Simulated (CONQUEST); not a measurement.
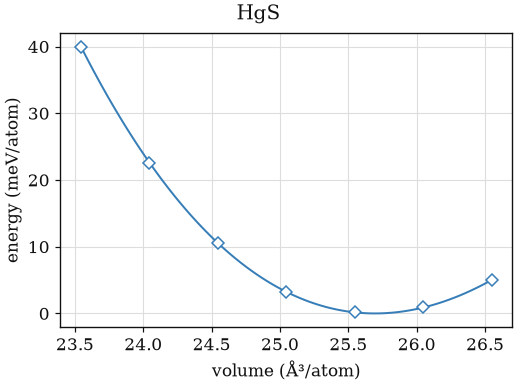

The plot gives the computed energy against volume for HgS, space group F-43m (No. 216).

Starting cell:
```xyz
4
Lattice="4.1378 0.0000 0.0000 0.0000 4.1378 0.0000 0.0000 0.0000 5.8517" Properties=species:S:1:pos:R:3 pbc="T T T"
Hg    0.0000    0.0000    0.0000
Hg    2.0689    2.0689    2.9259
S     0.0000    2.0689    1.4629
S     2.0689    0.0000    4.3888
```

Calculation (CONQUEST 1.3): DFT in numerical atomic orbitals with pseudopotentials, no spin polarisation; energies at scaled volumes of the given cell, shape and fractions fixed, counted from the fit's minimum, third-order Birch-Murnaghan fit. Level: PBEsol.

| setting | value |
| --- | --- |
| k mesh | 7×7×5 |
| occupations | Fermi–Dirac |
| smearing width | 0.05 eV |
| potentials | PseudoDojo NC PBEsol |
| program settings | basis DZP, grid points 40,40,60 |

This calculation gives: equilibrium volume 25.70 Å³/atom and bulk modulus 60.3 GPa.

Now S is replaced by Se on all its sites, which gives HgSe in the same structure. The second calculation uses k mesh 6×6×5. Predict the effect.

The equilibrium volume rises from 25.70 to 29.33 Å³/atom (+14 %) and the bulk modulus falls from 60.3 to 51.3 GPa (−15 %).

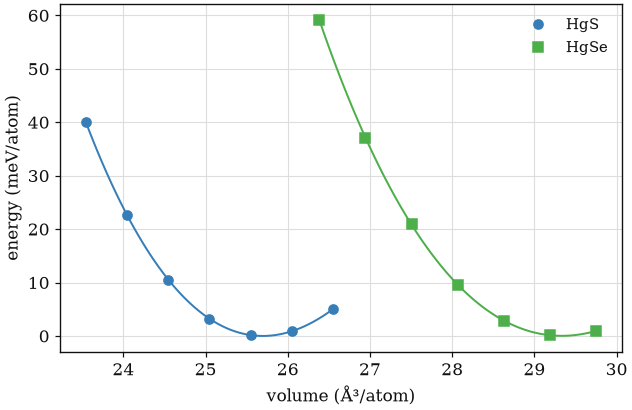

The two results together.

For both, limits of the calculation: spin-orbit coupling left out, heavy elements.

V0 and the bulk modulus come from third-order Birch–Murnaghan fits.

Time and hardware: of two timed runs behind this (PBEsol equation of state), the shorter took 2.6 min of wall time and the longer 6.2 min, on one thread of Intel Xeon 6975P-C (Granite Rapids) or Intel Xeon Platinum 8488C (Sapphire Rapids). The hosts were shared with other jobs.
